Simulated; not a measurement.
Consider TbRh₂.

```
Rh Tb
1.0
     7.52131    0.00000    0.00000
     0.00000    0.00000   -7.52131
     0.00000    7.52131    0.00000
Rh Tb
16 8
Cartesian
  4.7008 0.9402 -6.5811
  0.9402 4.7008 -6.5811
  0.9402 0.9402 -2.8205
  4.7008 4.7008 -2.8205
  4.7008 2.8205 -4.7008
  0.9402 6.5811 -4.7008
  0.9402 2.8205 -0.9402
  4.7008 6.5811 -0.9402
  6.5811 2.8205 -6.5811
  2.8205 6.5811 -6.5811
  2.8205 2.8205 -2.8205
  6.5811 6.5811 -2.8205
  6.5811 0.9402 -4.7008
  2.8205 4.7008 -4.7008
  2.8205 0.9402 -0.9402
  6.5811 4.7008 -0.9402
  3.7607 0.0000 -3.7607
  0.0000 3.7607 -3.7607
  0.0000 0.0000 0.0000
  3.7607 3.7607 0.0000
  1.8803 1.8803 -5.6410
  5.6410 5.6410 -5.6410
  5.6410 1.8803 -1.8803
  1.8803 5.6410 -1.8803
```

Space group Fd-3m; computed pressure about 2 GPa in this cell; the SCF solution may not be the lowest one; Hubbard U of 3.6 eV on Tb f only; spin-polarised.

Level of theory: DFT, PAW plane waves, PBE+U.

Question: Predict the valence pseudo-density, electron localisation function and spin density between the atoms.

Answer: Rh–Rh (2.66 Å): the density is about 0.39 e/Å³ at the midpoint; the ELF is about 0.25 at the midpoint: no localised pair shows between them.
Tb–Rh (3.12 Å): ρ at the midpoint is about 0.19 e/Å³; the ELF is about 0.20 at the midpoint (no localised pair shows between them).
Tb–Tb (3.26 Å): ρ at the midpoint is about 0.11 e/Å³; the ELF is about 0.05 at the midpoint; no shared electron pair shows on this line.
The largest spin moments sit on Tb: +6.0 μB (×4) and −6.0 μB (×4) in one cell of 24 atoms: antiferromagnetic in this solution, which needn't be the ground state, with every nearest magnetic neighbour opposed. The cell of the calculation (6 atoms) carries 0.0 μB of net spin moment.
Bader's partition of the density gives Rh −0.71 and Tb +1.41 e.

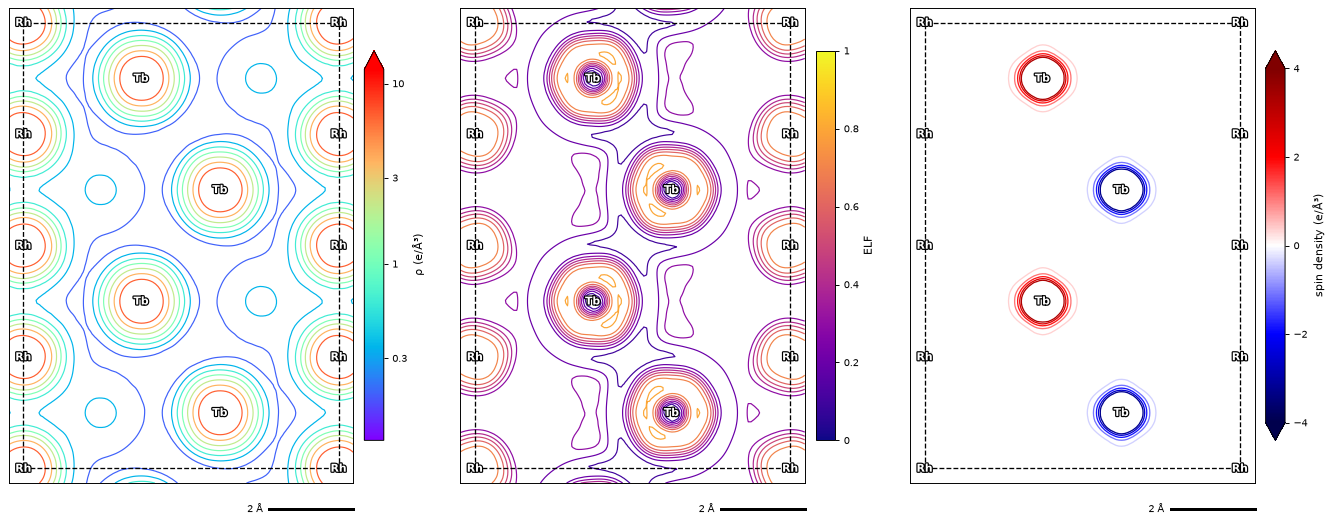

Computed valence pseudo-density, electron localisation function and spin density on the (110) plane of the cell of the magnetic structure, in this order. 

The density is the valence pseudo-density of a PAW calculation; it isn't the true density close to the nuclei.

Cost: the run behind this (6 atoms in its input) took 5.4 min of wall time on one thread of Arm Neoverse V1. Command: `dft run input.yaml --threads 1 --pin off --max-ram 2560MiB --backend cpu --events-out ev --progress --plain --runs-dir out`. The host was shared, and the program was a development build.
